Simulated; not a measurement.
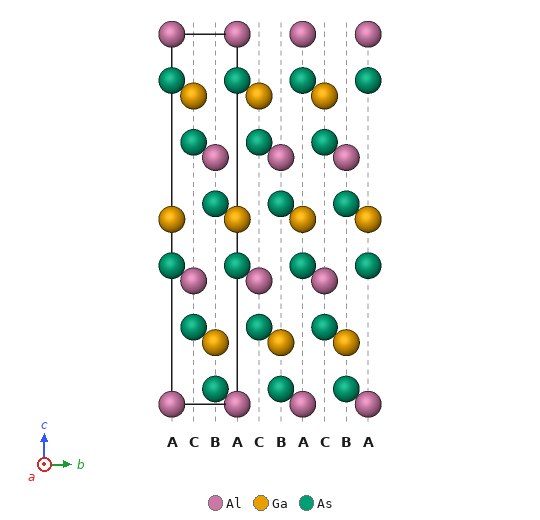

Projection along an edge of the hexagonal mesh, stacking direction c upwards. The dashed lines mark the three columns A (0, 0), B (1/3, 2/3) and C (2/3, 1/3). The sequence starts with the first layer at or above the cell's origin.

AlGaAs₂ (space group R3m, No. 160). Coordinates: the input geometry of an electronic-structure calculation (not necessarily at equilibrium).

> Read off the stacking sequence over one period.

Al(A) – As(B) – Ga(B) – As(C) – Al(C) – As(A) – Ga(A) – As(B) – Al(B) – As(C) – Ga(C) – As(A) (twelve layers in 19.64 Å).

> How are the As layers alone stacked?

As layers alone: BCABCA, the cubic close-packed type.

> Which positions between or in the As layers do the other atoms fill?

Ga: three tetrahedral sites; Al: three tetrahedral sites, counted in one hexagonal cell.

Run time: the PBE single point behind this (4 atoms in its input) took 7.4 s of wall time on one thread (processor not recorded). The program was a development build.
